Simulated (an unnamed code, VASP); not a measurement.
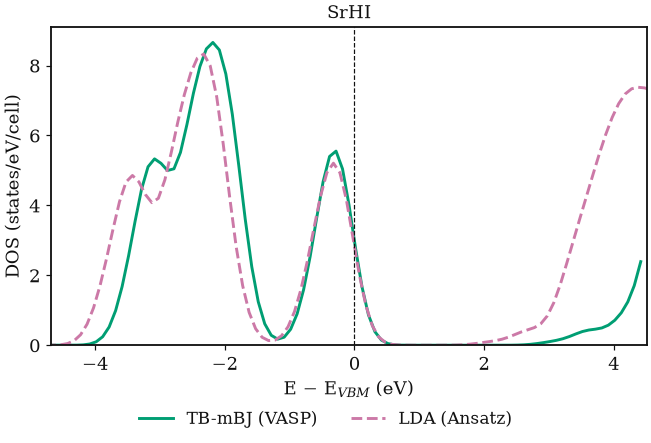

Total densities of states of SrHI, space group P4/nmm, 6 atoms in the cell (a = 4.371 Å, c = 8.450 Å (tetragonal axes)), by two methods on the same cell. The DOS curves are built from the levels of the k mesh with Gaussians 0.55 eV wide, which also blur the band edges; ripples of that width can come from the mesh. Each is counted from its own valence-band top.

What changes from one method to the other?

Answer. TB-mBJ (VASP) gives a gap of 3.02 eV and LDA (unnamed code) gives a gap of 2.04 eV.

Settings. TB-mBJ (VASP): VASP PAW PBE potentials, release 64 (I, Sr_sv, H), no spin polarisation, no spin-orbit coupling, 6×6×4 k mesh, 520 eV cutoff, Gaussian smearing of 0.02 eV (VASP 6.6.1). LDA (unnamed code): unnamed-code PAW, no spin polarisation, no spin-orbit coupling, 6×6×3 k mesh, 420 eV cutoff, Fermi-Dirac smearing of 0.05 eV (unnamed code).

Gaps are the smallest over all k points computed. The two runs differ in program as well. Spin-orbit coupling is left out, which matters for I. The PAW data sets were made with another functional. LDA (unnamed code): the k mesh misses the band edges, so the gap on the mesh is wider than the one along the path. LDA, GGA and most meta-GGA functionals understate gaps. TB-mBJ (VASP): this is a model potential built to give gaps, with no total energy.

Cost of the runs:

- unnamed code: 35 s of wall time on 1 thread of an Intel Xeon at 2.3 GHz, started by `dft run input.yaml --threads 1 --pin off --max-ram 3584MiB --backend cpu --events-out ev --progress --plain --runs-dir out`.

Each time is that of a single run on a shared host, so it is rough. A time includes anything else that the run computed. The unnamed code was a development build. These times show the scale of the cost.
